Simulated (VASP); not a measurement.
Pt: single-point calculation at one volume of an equation of state

System: Pt (Im-3m, 1 atom in the cell).
Method: Kohn-Sham DFT of a periodic cell, LDA, VASP PAW LDA potentials, recommended, no spin polarisation (VASP 6.6.1).

The structure derives from a Materials Project entry. Its volume is 1.03 times that of the source entry. It belongs to a series of runs on one base structure; here: grid = ENCUT=460 k=13x13x13 ISMEAR=1 SIGMA=0.15 PREC=Accurate EDIFF=1e-06 LREAL=False ADDGRID=False LASPH=True; volume scaled by 1.03.

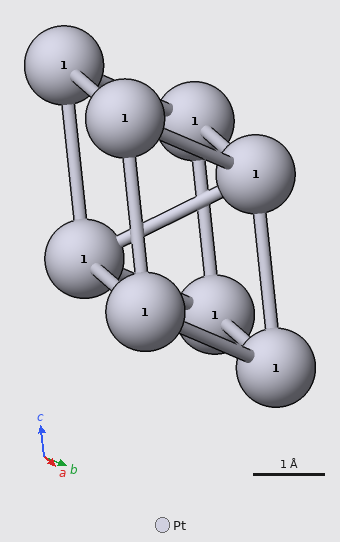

Figure 1. The structure as given in the input (ball-and-stick view of the cell of the calculation, seen slightly off an axis; atoms are numbered from 1 in the order of the input). Near neighbours in the crystal (not all of them lie inside the picture): Pt has 8 Pt at 2.77 Å.

Results in brief:

| quantity | value |
| --- | --- |
| outcome | converged |
| space group (tolerance 0.01 Å) | Im-3m (229) |
| electrons treated | 10 |
| free energy | −7.2781 eV |
| Fermi energy | 9.477 eV |
| gap on the k-point mesh | none (metallic) |
| pressure | −20.83 GPa |
| largest force (length of the vector) | under 0.001 eV/Å |
| hardware | 1 thread of Intel Xeon (Sapphire Rapids), 64 GiB of memory available, shared host |
| wall time | 6.8 s |
| peak memory | 0.12 GiB |

Settings noted for this run: grid = ENCUT=460 k=13x13x13 ISMEAR=1 SIGMA=0.15 PREC=Accurate EDIFF=1e-06 LREAL=False ADDGRID=False LASPH=True; volume scaled by 1.03. The settings depart from the standard set-up of this series, which can bear on the numbers. Spin–orbit coupling is left out, which matters for Pt.

INCAR:
```
PREC = Accurate
ENCUT = 460
EDIFF = 1E-6
ISMEAR = 1
SIGMA = 0.15
LREAL = F
LASPH = T
NELM = 100
ALGO = Normal
ISIF = 2
LWAVE = F
LCHARG = F
GGA = CA
ADDGRID = F
```

KPOINTS:
```
regular mesh
0
Gamma
  13 13 13
```

POSCAR:
```
Pt
1.0
   -1.5999063667      1.5999063667      1.5999063667
    1.5999063667     -1.5999063667      1.5999063667
    1.5999063667      1.5999063667     -1.5999063667
Pt
1
Direct
    0.0000000000      0.0000000000      0.0000000000
```

Launch command:
```bash
cat potpaw_LDA.64/Pt/POTCAR > POTCAR
mpirun -np 1 vasp_std > vasp.out
```

OSZICAR:
```
N       E                     dE             d eps       ncg     rms          rms(c)
DAV:   1     0.314201626453E+02    0.31420E+02   -0.51149E+03  1640   0.923E+02
DAV:   2    -0.733090065228E+01   -0.38751E+02   -0.37293E+02  1626   0.175E+02
DAV:   3    -0.771102664824E+01   -0.38013E+00   -0.37900E+00  1763   0.174E+01
DAV:   4    -0.771230335820E+01   -0.12767E-02   -0.12767E-02  1613   0.106E+00
DAV:   5    -0.771231365202E+01   -0.10294E-04   -0.10293E-04  1665   0.922E-02    0.101E+01
DAV:   6    -0.731313053868E+01    0.39918E+00   -0.12152E+00  1517   0.938E+00    0.514E+00
DAV:   7    -0.728204017282E+01    0.31090E-01   -0.11697E-01  1604   0.278E+00    0.235E+00
DAV:   8    -0.727853668121E+01    0.35035E-02   -0.81545E-03  1581   0.943E-01    0.582E-01
DAV:   9    -0.727811372158E+01    0.42296E-03   -0.12176E-03  1558   0.332E-01    0.125E-02
DAV:  10    -0.727811664265E+01   -0.29211E-05   -0.49179E-06  1603   0.211E-02    0.679E-03
DAV:  11    -0.727811686097E+01   -0.21832E-06   -0.24679E-07   790   0.534E-03
   1 F= -.72781169E+01 E0= -.72776740E+01  d E =-.132859E-02
```

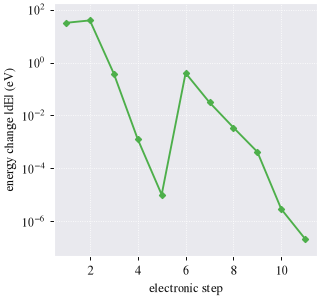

Figure 2. Convergence of the self-consistent field: energy change |dE| against the electronic step. It takes 11 electronic steps. The density is held fixed in the first few steps, and dE rises again when its update begins.

Parts of OUTCAR:
```
PREC = Accurate
   ENCUT = 460
   EDIFF = 1E-6
   ISMEAR = 1
   LREAL = F
   LASPH = T
   NELM = 100
   ISIF = 2
   GGA = CA

 Found     84 irreducible k-points:

 Following reciprocal coordinates:
            Coordinates               Weight
  0.000000  0.000000  0.000000      1.000000
  0.076923  0.000000  0.000000     12.000000
  0.153846  0.000000  0.000000     12.000000
  0.230769  0.000000  0.000000     12.000000
  0.307692  0.000000  0.000000     12.000000
  0.384615  0.000000  0.000000     12.000000
   k-points           NKPTS =     84   k-points in BZ     NKDIM =     84   number of bands    NBANDS=      9
   number of dos      NEDOS =    301   number of ions     NIONS =      1
   total plane-waves  NPLWV =   8000
   dimension x,y,z NGX =    20 NGY =   20 NGZ =   20
   dimension x,y,z NGXF=    40 NGYF=   40 NGZF=   40
   ions per type =               1
   NGX,Y,Z   is equivalent  to a cutoff of  12.00, 12.00, 12.00 a.u.
   NGXF,Y,Z  is equivalent  to a cutoff of  24.00, 24.00, 24.00 a.u.
 SYSTEM =  unknown system
   PREC   = accura    normal or accurate (medium, high low for compatibility)
   ISTART =      0    job   : 0-new  1-cont  2-samecut
   ICHARG =      2    charge: 1-file 2-atom 10-const
   ISPIN  =      1    spin polarized calculation?
   LNONCOLLINEAR =      F non collinear calculations
   LSORBIT =      F    spin-orbit coupling
   LASPH  =      T    aspherical Exc in radial PAW
   ENCUT  =  460.0 eV  33.81 Ry    5.81 a.u.   4.85  4.85  4.85*2*pi/ulx,y,z
   NELM   =    100;   NELMIN=  2; NELMDL= -5     # of ELM steps
   EDIFF  = 0.1E-05   stopping-criterion for ELM
   LREAL  =      F    real-space projection
   EDIFFG = 0.1E-04   stopping-criterion for IOM
   NSW    =      0    number of steps for IOM
   IBRION =     -1    ionic relax: 0-MD 1-quasi-New 2-CG
   NFREE  =      0    steps in history (QN), initial steepest desc. (CG)
   ISIF   =      2    stress and relaxation
   ISYM   =      2    0-nonsym 1-usesym 2-fastsym
   POTIM  = 0.5000    time-step for ionic-motion
   TEBEG  =    0.0;   TEEND  =   0.0 temperature during run
   PSTRESS=    0.0 pullay stress
   NELECT =      10.0000    total number of electrons
   NUPDOWN=      -1.0000    fix difference up-down
   EMIN   =  10.00;   EMAX   =-10.00  energy-range for DOS
   EFERMI =   0.00;   METHOD = LEGACY
   ISMEAR =     1;   SIGMA  =   0.15  broadening in eV -4-tet -1-fermi 0-gaus
   EFERMI_NEDOS =   21; number of points for ismear=-14 and -15
   IALGO  =     38    algorithm
   IMIX   =      4    mixing-type and parameters
     AMIX     =   0.40;   BMIX     =  1.00
     AMIX_MAG =   1.60;   BMIX_MAG =  1.00
  volume/ion in A,a.u.               =      16.38       110.55
  Fermi-wavevector in a.u.,A,eV,Ry     =   1.388759  2.624374 26.240903  1.928652
  Thomas-Fermi vector in A             =   2.512855
   LORBIT       =      0    0 simple, 1 ext, 2 COOP (PROOUT), +10 PAW based schemes
   GGA     = CA    functional components
   LHFCALC =     F    Hartree Fock is set to
   AEXX    =    0.0000 exact exchange contribution
   IVDW    =     0    specifies the selected vdW correction
   LEPSILON=     F    determine dielectric tensor
   LRPA    =     F    only Hartree local field effects (RPA)
 non-spin polarized calculation
 Methfessel and Paxton  Order N= 1 SIGMA  =   0.15
  energy-cutoff  :      460.00
  volume of cell :       16.38
 maximum number of plane-waves:       378
   NGX =  9   NGY =  9   NGZ =  9

 number of electron      10.0000003 magnetization

 Free energy of the ion-electron system (eV)
  ---------------------------------------------------
  ext. energy  EPLUGINS =         0.00000000
  ---------------------------------------------------
  free energy    TOTEN  =        -7.27811686 eV

  energy without entropy =       -7.27678827  energy(sigma->0) =       -7.27767400

 E-fermi :   9.4766     XC(G=0): -13.2073     alpha+bet :-15.4201

 val. band max:        9.4538013500   @ k =  -0.3846  -0.4615   0.2308
 cond. band min:       9.4955881335   @ k =  -0.3846   0.3846   0.1538
 fundamental gap:      0.0417867836
 Fermi energy:         9.4766356120

 k-point     1 :       0.0000    0.0000    0.0000
  band No.  band energies     occupation
      1       0.2572      2.00000
      2       6.0936      2.00000
      3       6.0936      2.00000
      4       6.0936      2.00000
      5       8.5073      2.00000
      6       8.5073      2.00000
      7      26.4875      0.00000
      8      26.4875      0.00000
      9      26.4875      0.00000

 k-point     2 :       0.0769    0.0000    0.0000
  band No.  band energies     occupation
      1       0.4893      2.00000
      2       6.0058      2.00000
      3       6.0941      2.00000
      4       6.2764      2.00000
      5       8.3965      2.00000
      6       8.5134      2.00000
      7      26.5823      0.00000
      8      26.6321      0.00000
      9      26.8236      0.00000

 k-point     3 :       0.1538    0.0000    0.0000
  band No.  band energies     occupation
      1       1.1471      2.00000
      2       5.7706      2.00000
      3       6.0787      2.00000
      4       6.8082      2.00000
      5       8.1822      2.00000
      6       8.5367      2.00000
      7      26.3890      0.00000
      8      26.5322      0.00000
      9      27.7860      0.00000

 k-point     4 :       0.2308    0.0000    0.0000
  band No.  band energies     occupation
      1       2.0726      2.00000
      2       5.4576      2.00000
      3       6.1038      2.00000
      4       7.6346      2.00000
      5       8.0846      2.00000
      6       8.5859      2.00000
      7      24.3041      0.00000
      8      25.6758      0.00000
      9      29.2452      0.00000

 k-point     5 :       0.3077    0.0000    0.0000
  band No.  band energies     occupation
      1       2.8657      2.00000
      2       5.1458      2.00000
      3       6.5559      2.00000
      4       8.1754      2.00000
      5       8.6449      2.00000
      6       8.6603      2.00000
      7      21.1960      0.00000
      8      24.3846      0.00000
      9      28.4190      0.00000

 k-point     6 :       0.3846    0.0000    0.0000
  band No.  band energies     occupation
      1       3.1540      2.00000
      2       4.9012      2.00000
      3       7.7254      2.00000
      4       8.4443      2.00000
      5       8.7410      2.00000
      6       9.6369     -0.06168
      7      18.1175      0.00000
      8      23.3065      0.00000
      9      26.2891      0.00000

 [... further k-points ...]

------------------------ aborting loop because EDIFF is reached ----------------------------------------

  FORCE on cell =-STRESS in cart. coord.  units (eV):
  Direction    XX          YY          ZZ          XY          YZ          ZX
  --------------------------------------------------------------------------------------
  -------------------------------------------------------------------------------------
  Total       -2.1302272     -2.1302272     -2.1302272     -0.0000000      0.0000000     -0.0000000
  in kB     -208.3496672   -208.3496672   -208.3496672     -0.0000000      0.0000000     -0.0000000
  external PRESSURE =    -208.3496672 kB  Pullay stress =       0.0000000 kB

 VOLUME and BASIS-vectors are now :
 -----------------------------------------------------------------------------
  energy-cutoff  :      460.00
  volume of cell :       16.38
      direct lattice vectors                 reciprocal lattice vectors
    -1.599906367  1.599906367  1.599906367     0.000000000  0.312518289  0.312518289
     1.599906367 -1.599906367  1.599906367     0.312518289  0.000000000  0.312518289
     1.599906367  1.599906367 -1.599906367     0.312518289  0.312518289  0.000000000

 POSITION                                       TOTAL-FORCE (eV/Angst)
 -----------------------------------------------------------------------------------
      0.00000      0.00000      0.00000         0.000000     -0.000000     -0.000000
 -----------------------------------------------------------------------------------
    total drift:                                0.000000     -0.000000      0.000000

  FREE ENERGIE OF THE ION-ELECTRON SYSTEM (eV)
  ---------------------------------------------------
  free  energy   TOTEN  =        -7.2781168610 eV

  energy  without entropy=       -7.2767882727  energy(sigma->0) =       -7.27767400
```

CONTCAR:
```
Pt
   1.00000000000000
    -1.5999063667000000    1.5999063667000000    1.5999063667000000
     1.5999063667000000   -1.5999063667000000    1.5999063667000000
     1.5999063667000000    1.5999063667000000   -1.5999063667000000
  Pt
     1
Direct
     0.0000000000000000    0.0000000000000000    0.0000000000000000

  0.00000000E+00  0.00000000E+00  0.00000000E+00
```
